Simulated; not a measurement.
**SnO2: geometry relaxation**

The run: geometry relaxation of SnO2 (12 atoms in the cell). Method and program: DFT PBE, scalar-relativistic, plane waves, PAW, no spin polarisation.

The structure comes from a database or a generator, so it may or may not be a known phase.

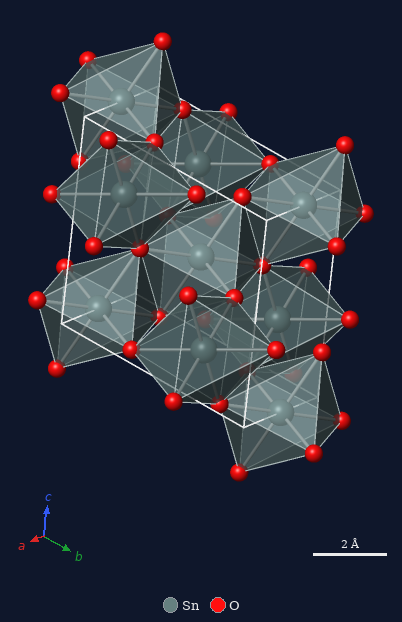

Fig. 1: The starting structure (polyhedral view of the cell of the calculation, seen slightly off an axis; polyhedra are completed across the faces of the cell). An atom can appear more than once, as a periodic image.

### The input
```yaml
crystal:
  lattice:
    - [-3.238253951, 3.4134894693, 3.4135207876]
    - [3.238253951, -3.4134894693, 3.4135207876]
    - [3.238253951, 3.4134894693, -3.4135207876]
  atoms:
    - { symbol: Sn, position: [0.9999994768, 0.7499994768, 0.25] }
    - { symbol: Sn, position: [5.232e-07, 0.2500005232, 0.75] }
    - { symbol: Sn, position: [0.5, 0.0, 0.0] }
    - { symbol: Sn, position: [0.5, 0.5, 0.5] }
    - { symbol: O, position: [0.1934204716, 0.6934207181, 2.465e-07] }
    - { symbol: O, position: [0.6934247751, 0.2500025463, 0.4434222287] }
    - { symbol: O, position: [0.1934204716, 0.1934202251, 0.4999997535] }
    - { symbol: O, position: [0.3065803176, 0.2500025463, 0.0565777713] }
    - { symbol: O, position: [0.6934196824, 0.7499974537, 0.9434222287] }
    - { symbol: O, position: [0.3065752249, 0.7499974537, 0.5565777713] }
    - { symbol: O, position: [0.8065795284, 0.8065797749, 0.5000002465] }
    - { symbol: O, position: [0.8065795284, 0.3065792819, 0.9999997535] }
basis:
  ecutwfc: 420
kpoints:
  mp_grid: { grid: [6, 6, 6] }
hamiltonian:
  xc: pbe
scf:
  occupations: { method: fixed }
output:
  forces: true
  stress: true
  eigenvalues: true
relax:
  adjacent_minimum: "off"
  f_tol: 0.001
  max_steps: 60
  cell: { stress_tol: 0.01 }
```

Run as:
```bash
dft run input.yaml --threads 1 --pin off --max-ram 2560MiB --backend cpu --events-out ev --progress --plain --runs-dir out
```

### The program's output
```
Warning: the atoms were moved onto the symmetric positions of the space group found under crystal.symmetry.tolerance 1.0e-5 (fractional; no operation is sought that the atoms, as they stand in a round, miss by more than twice it, and no atom is moved by as much as it), and the run uses the moved positions. Before a round's move an operation carried an atom to 3.48e-5 Å from where it should land, the largest such distance. Atom 5 (counting from 0) moved farthest, by 1.74e-5 Å; the longest move in fractions of the cell, of whichever atom, is 0.36 of the tolerance, in 1 round. To run the atoms as typed, lower crystal.symmetry.tolerance until the operations that they miss are no longer found, or set crystal.symmetry.detect: false (a key that needs symmetry detection or time reversal refuses this as the deck is read). The positions used, in the order of the run's atom list: position: [1.0, 0.75, 0.25]; position: [4.7077032417209945e-18, 0.25, 0.75]; position: [0.5, 0.0, 0.0]; position: [0.5, 0.5, 0.5]; position: [0.1934204716, 0.6934204716000001, 1.3528069079716838e-17]; position: [0.693422228725, 0.25, 0.443422228725]; position: [0.1934204716, 0.19342047160000003, 0.5]; position: [0.306577771275, 0.25, 0.05657777127500001]; position: [0.693422228725, 0.75, 0.943422228725]; position: [0.306577771275, 0.75, 0.556577771275]; position: [0.8065795284, 0.8065795284, 0.5]; position: [0.8065795284, 0.30657952839999997, 1.0];
Warning: 16 symmetry operations that the atoms keep within the bar at which the run's group was sought (crystal.symmetry.tolerance 1.0e-5, or twice it) were not taken beside the 16 unitary ones that the detection took (of a slab, those that keep its plane). If the more symmetric cell is meant, write the vectors of crystal.lattice to more decimals, or, with the positions in fractional coordinates, give it by lengths and angles (which lays the cell in the standard orientation, to which the deck's other Cartesian keys then refer), with the lengths that are meant to be equal typed equal, the angles likewise, and each angle that the symmetry fixes typed at its exact value (of a frozen-density pass: in the run whose state it reads). The detection then takes those 16 too, where the atoms keep them as a group. The lattice (crystal.lattice as typed, or as saved on a frozen-density pass laid at its state's geometry) misses each of them by more than the tolerance, the farthest off changing a squared length by the fraction 1.8e-5. The run does not impose them: its cell is that one, or, where this deck is also told that its lattice was moved onto its group, that cell laid onto the operations that were taken. If the cell is strained on purpose, what lies past the tolerance is rightly left out.
Engine: dft, aarch64-unknown-linux-gnu
Pseudopotentials: kind: paw
Pseudopotential: Sn, paw, valence charge 14, recommended cutoff 420 eV (normal), Sn.paw
Pseudopotential: O, paw, valence charge 6, recommended cutoff 420 eV (normal), O.paw
Functional definition: PBE
  parameter kappa = 0.804
  parameter beta = 0.06672455060314922
  exchange = pbe_x(kappa = kappa, mu = beta*pi^2/3)
  correlation = pbe_c(beta = beta)
Crystal: 12 atoms, lattice volume = 150.929 Å³
Basis set: ecut = 420 eV, 2975 PW (Γ), exchange–correlation on 80×80×80 points (8 copies of the dense FFT grid, shifted against one another)
Bands: 64, of which v1, the nominal top of the filled ones, is band 52 counted from 1 (51 counted from 0)
Symmetry: 16 space group operations
Space group: Cmmm (ITA 65), of the structure as read, at distance tolerance 5.3e-5 Å
k-points: 46 of 216
Non-local potential: Sn, projectors of the file, l = 0: 2, l = 1: 2, l = 2: 2, l = 3: 2
Non-local potential: O, projectors of the file, l = 0: 2, l = 1: 2, l = 2: 1
PAW form: soft (Blöchl's): semilocal exchange-correlation on the pseudo side does not see the compensation charge
PAW one-centre angular grid: Sn, 590 points (default); XC on 64 Gauss nodes
PAW one-centre angular grid: O, 110 points (default); XC on 64 Gauss nodes
Initial density: superposition of atomic densities (neutral atoms: chi_scale 0, normalization atom), corrected by the library's trained network
Initial wavefunctions: pseudopotential atomic-orbital guess
Functional: x = pbe(κ = 0.804, μ = 0.2195149727645171), c = pbe(β = 0.06672455060314922)
SCF iter   1: F=—  HF=-28635.934728 eV  |F-HF|=—  |Δ(HF+E_count)|=         —  Δρ=1.38e-3  dr2=1.48e-3  ethr=1.77e-3  ⟨swp⟩=4.2  Hψ=10452  notcnv=0  defer=447
preconditioner: auto → Resta (q_TF=auto, 2.564 Å⁻¹)  ε∞=3.6  [insulator: Δε(μ)=0.682 eV  Ē_g=19.256 eV  n_scr=42 (ndim 8)  ℏωp=30.8 eV  f_vac=0.038  ε∞_Penn≈3.6]
SCF iter   2: F=—  HF=-28635.938233 eV  |F-HF|=—  |Δ(HF+E_count)|=   3.51e-3  Δρ=7.14e-4  dr2=3.33e-4  ethr=1.43e-6  ⟨swp⟩=2.6  Hψ=5987  notcnv=0  defer=453
SCF iter   3: F=—  HF=-28635.938628 eV  |F-HF|=—  |Δ(HF+E_count)|=   3.94e-4  Δρ=3.49e-4  dr2=8.99e-5  ethr=3.20e-7  ⟨swp⟩=2.0  Hψ=3679  notcnv=0  defer=447
SCF iter   4: F=—  HF=-28635.938869 eV  |F-HF|=—  |Δ(HF+E_count)|=   2.42e-4  Δρ=1.09e-4  dr2=1.38e-5  ethr=8.64e-8  ⟨swp⟩=2.2  Hψ=3569  notcnv=0  defer=397
SCF iter   5: F=—  HF=-28635.938881 eV  |F-HF|=—  |Δ(HF+E_count)|=   1.12e-5  Δρ=2.33e-5  dr2=9.10e-7  ethr=1.32e-8  ⟨swp⟩=2.0  Hψ=3689  notcnv=0  defer=411
SCF iter   6: F=—  HF=-28635.938881 eV  |F-HF|=—  |Δ(HF+E_count)|=   2.42e-7  Δρ=9.19e-6  dr2=1.08e-7  ethr=8.75e-10  ⟨swp⟩=2.1  Hψ=4076  notcnv=0  defer=416
SCF iter   7: F=-28635.938881 eV  HF=-28635.938881 eV  |F-HF|=3.09e-9  |Δ(HF+E_count)|=   1.21e-8  Δρ=2.57e-6  dr2=7.92e-9  ethr=9.62e-11  ⟨swp⟩=13.7  Hψ=14724  notcnv=0
SCF 1 converged in 7 iterations: F = -28635.938881 eV  dr2 = 7.92e-9
  greatest PAW one-centre occupation: 0.996 electrons in one spin orbital (limit 2), on the Sn atom at site 1 (counted from 0), in its partial waves of l = 2
relax step   1: F+E_penalty+E_count = -28635.93888076 eV  Δ(F+E_penalty+E_count) = +0.000e0 eV  max|allowed force component| = 2.278e-4 eV/Å  Δτ_max = 0.0000 Å  P = +0.001 GPa  Ω = 150.929 Å³  (7 SCF iters, dr2 threshold 1.00e-7 eV, accepted)
Initial density: handed on by an earlier stage of this run
Initial wavefunctions: pseudopotential atomic-orbital guess (no wavefunctions were taken with the density)
iter 1 solved again at ethr=1.19e-7 eV; its pass at ethr=3.10e-3 eV (dr2=1.23e-4 eV) is discarded
SCF iter   1: F=—  HF=-28635.938809 eV  |F-HF|=—  |Δ(HF+E_count)|=         —  Δρ=3.30e-6  dr2=1.10e-8  ethr=1.19e-7  ⟨swp⟩=3.2  Hψ=17610  notcnv=0  defer=447
eigensolver tolerance schedule: the retry pair's looser diagonalisation over-reported the residual by 11225.74 of it (diagonalisation noise at 0.75 of the residual, at the tolerance the schedule requests for it); recorded, not acted on — ethr = c·dr2/N_el stays at c = 1.0e-1
preconditioner: auto → Resta (q_TF=auto, 2.564 Å⁻¹)  ε∞=3.6  [insulator: Δε(μ)=0.680 eV  Ē_g=19.255 eV  n_scr=42 (ndim 8)  ℏωp=30.8 eV  f_vac=0.037  ε∞_Penn≈3.6]
SCF iter   2: F=—  HF=-28635.938881 eV  |F-HF|=—  |Δ(HF+E_count)|=   7.14e-5  Δρ=2.54e-6  dr2=7.27e-9  ethr=1.06e-11  ⟨swp⟩=4.0  Hψ=8077  notcnv=0  defer=447
SCF iter   3: F=—  HF=-28635.938881 eV  |F-HF|=—  |Δ(HF+E_count)|=  9.86e-10  Δρ=1.20e-6  dr2=1.60e-9  ethr=6.99e-12  ⟨swp⟩=2.0  Hψ=3512  notcnv=0  defer=447
SCF iter   4: F=—  HF=-28635.938881 eV  |F-HF|=—  |Δ(HF+E_count)|=  9.50e-10  Δρ=6.43e-7  dr2=5.09e-10  ethr=1.53e-12  ⟨swp⟩=2.0  Hψ=4102  notcnv=0  defer=447
SCF iter   5: F=—  HF=-28635.938881 eV  |F-HF|=—  |Δ(HF+E_count)|=  5.82e-11  Δρ=2.44e-7  dr2=8.59e-11  ethr=1.00e-12  ⟨swp⟩=2.0  Hψ=3760  notcnv=0  defer=447
SCF iter   6: F=—  HF=-28635.938881 eV  |F-HF|=—  |Δ(HF+E_count)|=  5.09e-11  Δρ=1.78e-7  dr2=3.37e-11  ethr=1.00e-12  ⟨swp⟩=1.0  Hψ=2636  notcnv=0  defer=447
SCF iter   7: F=-28635.938881 eV  HF=-28635.938881 eV  |F-HF|=7.28e-12  |Δ(HF+E_count)|=    0.00e0  Δρ=6.21e-8  dr2=4.19e-12  ethr=1.00e-12  ⟨swp⟩=13.7  Hψ=18327  notcnv=0
SCF 2 converged in 7 iterations: F = -28635.938881 eV  dr2 = 4.19e-12
relax step   2: F+E_penalty+E_count = -28635.93888077 eV  Δ(F+E_penalty+E_count) = -5.064e-9 eV  max|allowed force component| = 2.445e-4 eV/Å  Δτ_max = 0.0000 Å  P = +0.001 GPa  Ω = 150.929 Å³  stress off target by 5.71e-3 GPa  SCF on the basis re-selected at this cell (its energy is not comparable with the rows above)  (7 SCF iters)
```

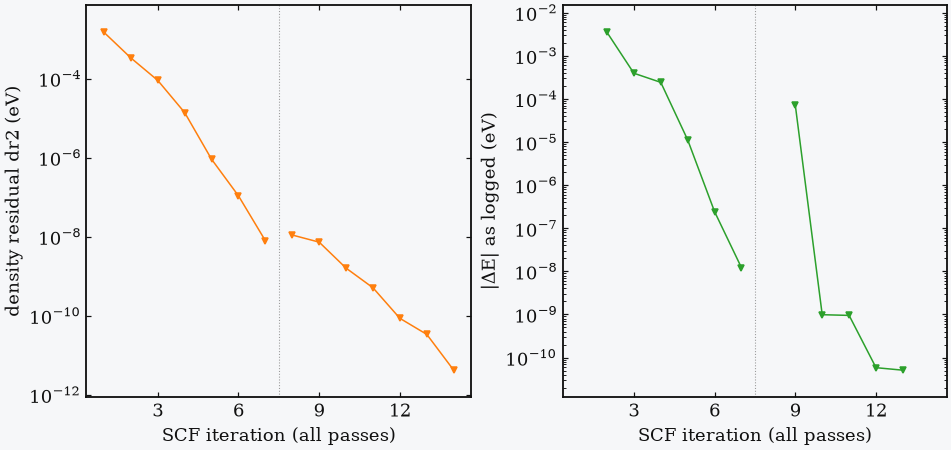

Fig. 2: Convergence of the self-consistent field: density residual dr2 and size of the energy change against the SCF iteration. The dotted lines part the SCF passes of the relaxation: geometry steps, rejected trials and re-solves on a re-selected basis. The passes take 7 and 7 iterations.

```
basis re-selected at this cell: Δ(F+E_penalty+E_count) = -5.064e-9 eV, ΔP = +0.000 GPa vs the last step (what re-selecting the basis moved, of the pressure what is left beyond the Pulay correction that the steps carried, after the strain that the cell walked since its last selection, with what the two solves' SCF thresholds leave and, on support functions, any second-order correction that the steps lacked; it is no measure of the basis error at this ecutwfc). This SCF's stress stands 5.71e-3 GPa from its target on what of the cell is left free (relax.cell.stress_tol is 1.00e-2 GPa) and its largest allowed force component is 2.45e-4 eV/Å (relax.f_tol is 1.00e-3 eV/Å): within both
SCF converged after 7 iterations
Free energy (F): -28635.938881 eV
Harris-Foulkes:  -28635.938881 eV  (|F-HF|=7.28e-12)
Internal energy: -28635.938881 eV  (E = F + TS)
E sigma→0 (E₀):  -28635.938881 eV
Fermi energy:    8.741403 eV
--- Per-component energies (eV) ---
  E_band       = -309.481984
  E_kinetic    = 2155.972124
  E_local      = -5927.174328  (includes V_loc(G=0)·N_el)
  E_nonlocal   = 267.671765
  E_hartree    = 3047.915693
  E_xc         = -2106.477985
  E_vxc        = -1123.306003  (∫ρ·V_xc dr)
  E_paw        = -17856.700195  (= ΣΔE_a)
  E_vpaw       = -1778.496729  (= ΣTr[D̂ρ^β])
  E_aug_tail   = 0.019727  (compensation charges beyond the density's cutoff)
  E_ewald      = -8217.165683
  E_smearing   = -0.000000  (= −TS)
  E_closure    = 0.000000  (closes the sum)
  Σ components = -28635.938881   (vs F -28635.938881, Δ=0.00e0)
--- Forces (eV/Å), atoms counted from 1 ---
  atom   1  Sn     0.00000000     0.00000000     0.00000000
  atom   2  Sn     0.00000000     0.00000000     0.00000000
  atom   3  Sn     0.00000000    -0.00000000    -0.00000000
  atom   4  Sn     0.00000000     0.00000000     0.00000000
  atom   5  O     -0.00000000     0.00000000     0.00014650
  atom   6  O     -0.00000000    -0.00024454    -0.00000000
  atom   7  O     -0.00000000     0.00000000     0.00014650
  atom   8  O      0.00000000     0.00024454     0.00000000
  atom   9  O     -0.00000000    -0.00024454     0.00000000
  atom  10  O      0.00000000     0.00024454    -0.00000000
  atom  11  O      0.00000000    -0.00000000    -0.00014650
  atom  12  O      0.00000000    -0.00000000    -0.00014650
  max |Σ_I F_I| component: 6.94e-18 eV/Å
--- Stress (GPa, compression-positive) ---
       -0.004137       0.000000       0.000000
        0.000000       0.005706       0.000000
        0.000000      -0.000000       0.002195
  P = ⅓ Tr σ = 0.0013 GPa (0.013 kbar)
--- Band table (eV; the first three rows and the last of 46) ---
  k-point 0: bands = ["-12.2977", "-12.0912", "-12.0911", "-11.6688", "-11.6688", "-11.6400", "-11.4400", "-11.4141", "-11.4140", "-11.3413", "-11.3150", "-11.3077", "-11.3076", "-11.2601", "-11.2600", "-11.2461", "-11.2173", "-11.2172", "-11.2141", "-11.2140", "-9.9093", "-8.1987", "-8.1985", "-8.1971", "-8.1970", "-6.9851", "-6.9850", "-6.6819", "0.7837", "1.0076", "1.0076", "3.9723", "3.9723", "4.8498", "4.8498", "4.9716", "5.8407", "6.2358", "6.2360", "6.3164", "6.3164", "6.7620", "6.7744", "7.4918", "7.4919", "7.8271", "7.8272", "7.9637", "7.9638", "8.0055", "8.0055", "8.7414", "9.4216", "13.1050", "13.1052", "14.4456", "14.8204", "14.8204", "17.3674", "17.3676", "18.8829", "18.9669", "19.3184", "19.3185"]
  k-point 1: bands = ["-12.2507", "-12.1060", "-12.0539", "-11.6901", "-11.6325", "-11.6154", "-11.4753", "-11.4699", "-11.4261", "-11.3510", "-11.3102", "-11.3038", "-11.3029", "-11.2616", "-11.2601", "-11.2481", "-11.2372", "-11.2356", "-11.2229", "-11.2221", "-9.8291", "-8.3222", "-8.2050", "-8.1238", "-8.1104", "-7.0646", "-6.9845", "-6.7446", "0.8759", "1.1678", "1.2604", "4.1520", "4.1555", "4.5804", "4.9129", "5.0515", "5.2453", "5.9461", "6.1204", "6.1260", "6.2543", "6.8415", "7.0598", "7.2265", "7.2780", "7.7763", "7.7931", "7.8355", "7.9307", "7.9649", "8.0228", "8.6387", "10.2466", "13.2440", "13.3210", "14.4547", "15.1978", "15.2022", "17.2191", "17.5264", "18.3281", "18.9626", "19.2040", "19.3663"]
  k-point 2: bands = ["-12.1330", "-12.0942", "-11.9478", "-11.7575", "-11.7209", "-11.6138", "-11.5290", "-11.5212", "-11.3940", "-11.3500", "-11.3077", "-11.2980", "-11.2902", "-11.2862", "-11.2671", "-11.2669", "-11.2587", "-11.2539", "-11.2400", "-11.2396", "-9.5783", "-8.6937", "-8.1603", "-8.0183", "-7.8788", "-7.2806", "-6.9657", "-6.8689", "1.1597", "1.4939", "1.9381", "3.8423", "4.3514", "4.6550", "4.6672", "4.9712", "5.1121", "5.3050", "5.8166", "6.0035", "6.1071", "6.5130", "6.8199", "7.2035", "7.4807", "7.4925", "7.6549", "7.7444", "7.9049", "7.9967", "8.0846", "8.4458", "11.5846", "13.3309", "13.8610", "14.5106", "16.0695", "16.1159", "17.0197", "17.6751", "17.8067", "18.1891", "19.0900", "19.3218"]
  k-point 45: bands = ["-12.0812", "-12.0811", "-12.0574", "-12.0573", "-11.6551", "-11.6551", "-11.4170", "-11.4169", "-11.4160", "-11.4159", "-11.3059", "-11.3058", "-11.2748", "-11.2747", "-11.2649", "-11.2648", "-11.2224", "-11.2223", "-11.2132", "-11.2131", "-8.3468", "-8.3468", "-8.3021", "-8.3020", "-8.3012", "-8.3011", "-6.9154", "-6.9152", "1.7074", "1.7075", "3.2304", "3.2306", "4.6778", "4.6779", "5.0070", "5.0070", "5.0451", "5.0451", "5.8427", "5.8428", "6.1754", "6.1755", "6.8765", "6.8765", "7.2199", "7.2199", "7.4212", "7.4213", "7.5622", "7.5624", "7.8897", "7.8899", "13.0242", "13.0244", "14.3398", "14.3400", "15.9055", "15.9055", "18.1143", "18.1144", "19.0607", "19.0607", "19.1975", "19.1979"]
--- Relaxed structure (1 steps of the walk, 1 accepted, 1 SCFs on fresh bases) ---
  F+E_penalty+E_count = -28635.93888077 eV   max|allowed force component| = 2.445e-4 eV/Å   (the final SCF, on the basis selected at the relaxed cell)
  cell:  # Å, volume = 150.9288 Å³
    - [-3.238253951, 3.4134894693, 3.4135207876]
    - [3.238253951, -3.4134894693, 3.4135207876]
    - [3.238253951, 3.4134894693, -3.4135207876]
  atoms:
    - { symbol: Sn, position: [1.0, 0.7500000000000001, 0.24999999999999997] }
    - { symbol: Sn, position: [-5.551115123125783e-17, 0.2499999999999999, 0.75] }
    - { symbol: Sn, position: [0.5, 2.7755575615628914e-17, 2.7755575615628914e-17] }
    - { symbol: Sn, position: [0.5, 0.5, 0.5] }
    - { symbol: O, position: [0.19342047160000003, 0.6934204716000001, -8.326672684688674e-17] }
    - { symbol: O, position: [0.693422228725, 0.24999999999999997, 0.4434222287249999] }
    - { symbol: O, position: [0.19342047160000003, 0.19342047160000003, 0.5] }
    - { symbol: O, position: [0.3065777712750001, 0.25000000000000006, 0.056577771274999994] }
    - { symbol: O, position: [0.693422228725, 0.75, 0.9434222287249999] }
    - { symbol: O, position: [0.3065777712750001, 0.75, 0.556577771275] }
    - { symbol: O, position: [0.8065795284000001, 0.8065795284000001, 0.5] }
    - { symbol: O, position: [0.8065795284, 0.30657952839999997, 1.0] }
```

### Trajectory as extended XYZ (Å, eV, eV/Å), 2 frames, from step=1 to step=2
```
12
Lattice="-3.2383 3.4135 3.4135 3.2383 -3.4135 3.4135 3.2383 3.4135 -3.4135" Properties=species:S:1:pos:R:3:forces:R:3 step=1 energy=-28635.93888 pressure_GPa=0.00
Sn    0.0000    1.7067    5.1203    0.0000   0.0000   0.0000
Sn    3.2383    1.7067   -1.7068    0.0000   0.0000   0.0000
Sn   -1.6191    1.7067    1.7068    0.0000   0.0000   0.0000
Sn    1.6191    1.7067    1.7068    0.0000   0.0000   0.0000
O     1.6191   -1.7067    3.0272    0.0000   0.0000   0.0001
O     0.0000    3.0272    1.7068    0.0000  -0.0002   0.0000
O     1.6191    1.7067   -0.3863    0.0000   0.0000   0.0001
O     0.0000    0.3863    1.7068    0.0000   0.0002   0.0000
O     3.2383    3.0272    1.7068    0.0000  -0.0002   0.0000
O     3.2383    0.3863    1.7068    0.0000   0.0002   0.0000
O     1.6191    1.7067    3.7998    0.0000   0.0000  -0.0001
O     1.6191    5.1202    0.3863    0.0000   0.0000  -0.0001
12
Lattice="-3.2383 3.4135 3.4135 3.2383 -3.4135 3.4135 3.2383 3.4135 -3.4135" Properties=species:S:1:pos:R:3:forces:R:3 step=2 energy=-28635.93888 pressure_GPa=0.00
Sn    0.0000    1.7067    5.1203    0.0000   0.0000   0.0000
Sn    3.2383    1.7067   -1.7068    0.0000   0.0000   0.0000
Sn   -1.6191    1.7067    1.7068    0.0000   0.0000   0.0000
Sn    1.6191    1.7067    1.7068    0.0000   0.0000   0.0000
O     1.6191   -1.7067    3.0272    0.0000   0.0000   0.0001
O     0.0000    3.0272    1.7068    0.0000  -0.0002   0.0000
O     1.6191    1.7067   -0.3863    0.0000   0.0000   0.0001
O     0.0000    0.3863    1.7068    0.0000   0.0002   0.0000
O     3.2383    3.0272    1.7068    0.0000  -0.0002   0.0000
O     3.2383    0.3863    1.7068    0.0000   0.0002   0.0000
O     1.6191    1.7067    3.7998    0.0000   0.0000  -0.0001
O     1.6191    5.1202    0.3863    0.0000   0.0000  -0.0001
```

### Results in brief

- outcome: converged
- space group (tolerance 0.01 Å): P4₂/mnm (136)
- electrons treated: 104
- free energy: −28635.9389 eV
- Fermi energy: 8.741 eV
- gap on the k-point mesh: 0.68 eV
- pressure: 0.00 GPa
- final volume: 150.93 Å³
- largest force (length of the vector) at the end: under 0.001 eV/Å
- final cell: a = 5.813 Å, b = 5.813 Å, c = 5.813 Å, α = 112.29°, β = 108.08°, γ = 108.08°
- hardware: 1 thread of Arm Neoverse V1, 24 GiB of memory available, shared host
- wall time: 69 s
- peak memory: 0.59 GiB

### Remarks

Warnings of the run: near-symmetries of the structure were not used; the structure was made exactly symmetric.
